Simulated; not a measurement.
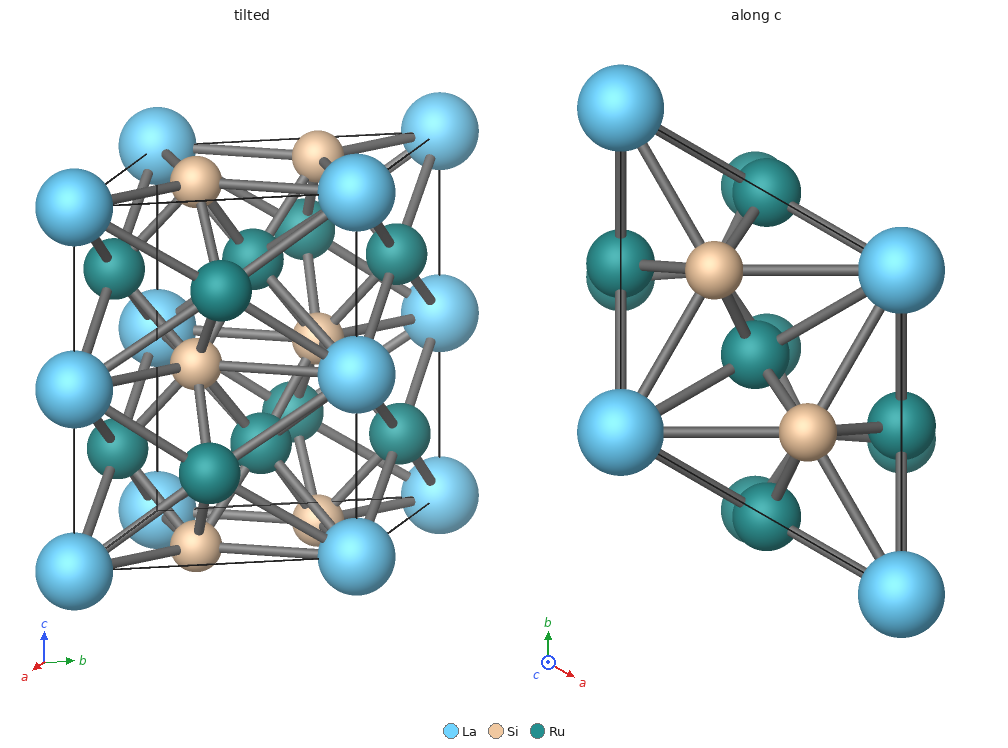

Crystal structure, ball-and-stick style, seen slightly off an axis and along the c axis. The wireframe shows the conventional unit cell.

LaSi$_{2}$Ru$_{3}$, space group P6_3/mcm (No. 193), a = 5.653 Å, b = 5.653 Å, c = 7.272 Å, α = 90.00°, β = 90.00°, γ = 120.00°. It goes back to a structure as deposited in the Crystallography Open Database. Earlier steps of the study may have refined or changed the cell and positions. It went into a calculation with the program.

This one geometry was computed with an electronic-structure code (DFT, plane waves, PAW) at four levels of theory: PBE with spin-orbit coupling, r2SCAN, PBEsol and LDA.

### Which level gives the highest pressure at this volume, and what does that say about its equilibrium volume?

Highest: PBE with spin-orbit coupling (0.1 GPa), which points to the largest equilibrium volume. Lowest, with the smallest volume: LDA (-9.2 GPa). Levels within 0.5 GPa of each other can't be told apart.

### How does the band gap change with the level of theory?

All levels give a metal.

### Collect the results in a table.

| level | cutoff (eV) | k-mesh of the run's cell | gap (eV) | pressure (GPa) |
| --- | --- | --- | --- | --- |
| PBE with spin-orbit coupling | 420 | 6×6×4 | metal | 0.1 |
| r2SCAN | 500 | 6×6×4 | metal | -2.6 |
| PBEsol | 420 | 6×6×4 | metal | -5.7 |
| LDA | 420 | 6×6×4 | metal | -9.2 |

Gaps are taken on the k-mesh, the band path or extra points of each run.

Wall time of the runs with 12 atoms in the input: LDA single point, 11 s; PBEsol single point, 15 s; r2SCAN single point, 20 s; PBE single point with spin-orbit coupling, 2.2 min. They ran on 4 threads of AMD EPYC 7R43 (Zen 3). The times give a sense of scale, and aren't a controlled comparison. The hosts were shared, so the times are rough. The program was a development build.
